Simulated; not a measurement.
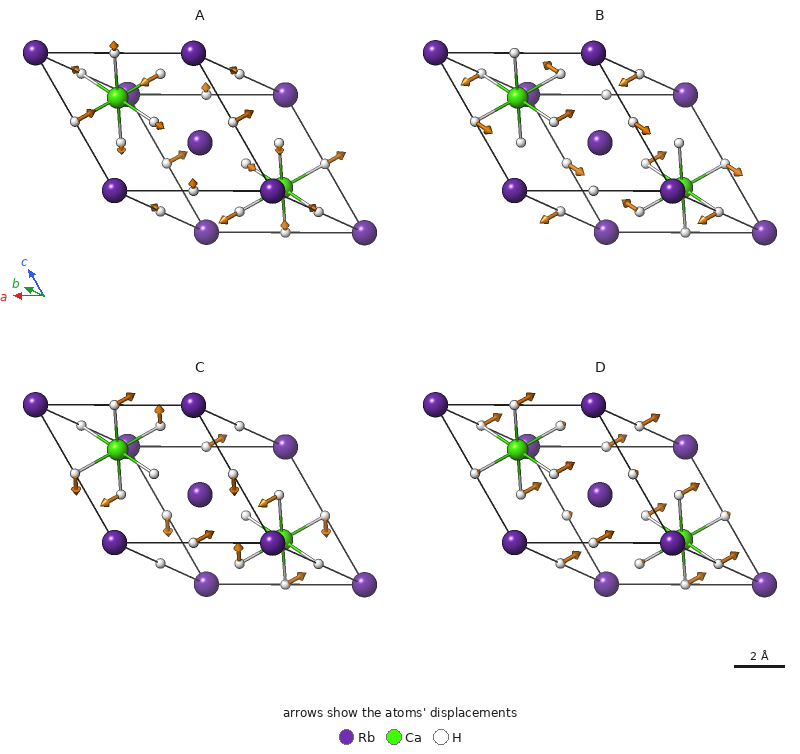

Four modes of crystalline RbCaH$_{3}$ at the zone centre of a doubled cell, in no order (one member of each degenerate set). The orange arrows give the relative displacements of the atoms. Style: ball-and-stick. Shown: the cell of the calculation, from a free direction. Only the shorter bonds are drawn.

Theory: DFT PBE, scalar-relativistic, plane waves, PAW. Settings: plane-wave cutoff 420 eV; k-point mesh 4 × 4 × 4; occupations gaussian; smearing width 0.05 eV; no spin polarisation.

Frequencies are those without the non-analytic (LO–TO) term.

### Rank the modes by frequency, softest first.

B (176 cm⁻¹), D (446 cm⁻¹), C (634 cm⁻¹), A (1073 cm⁻¹). B, triply degenerate: The Rb and Ca atoms stay at rest; atoms of one kind move against one another, with no net shift of their sublattice. D, triply degenerate: The Rb atoms stay at rest; all motion is along [1 1 −1] of the drawn cell; the kinetic energy is shared as H 94 %, Ca 6 %. C, triply degenerate: The Ca atoms stay at rest; the Rb atoms hardly move; atoms of one kind move against one another, with no net shift of their sublattice. A, doubly degenerate: The Rb and Ca atoms stay at rest; atoms of one kind move against one another, with no net shift of their sublattice; it stretches short Ca–H bonds (2.27 Å).

The PBE phonon run behind this took 11 s on 2 threads of Arm Neoverse V2, with a peak memory of 0.46 GiB. The command was `dft run input.yaml --threads 2 --pin off --max-ram 5120MiB --backend cpu --events-out ev --progress --plain --runs-dir out`. The host was shared with other jobs. The program was a development build.
